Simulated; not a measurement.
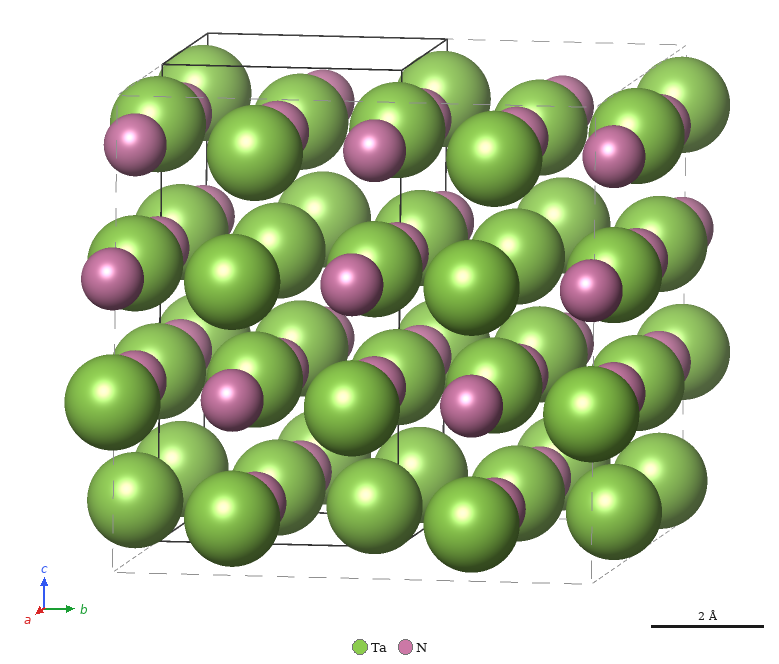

Spheres-only drawing of the structure, looking slightly off an axis. A block of 2×2×1 cells is shown, with one conventional unit cell in solid outline. Cell: a = 4.357 Å, b = 4.357 Å, c = 8.556 Å, α = 90.00°, β = 92.92°, γ = 90.00°.

Characterise what is shown.

Formula: Ta₄N₃. Its lattice is primitive monoclinic, its space group Pm (No. 6). The cell has 14 atoms, namely 8 Ta, 6 N.

The initial geometry was a structure listed in the Materials Project. The cell was then strained or its atoms displaced on purpose. The program was used for an electronic-structure calculation on it.

At this level of theory the run's own cell isn't at rest (force components up to 1.5 eV/Å), so its distances can differ from those at equilibrium, the more so the softer the solid.

Time and hardware: the PBEsol single point behind this (14 atoms in its input) took 19 s on 2 threads of AMD EPYC 9R45 (Zen 5), with a peak memory of 1.2 GiB. The host was shared, and the program was a development build.
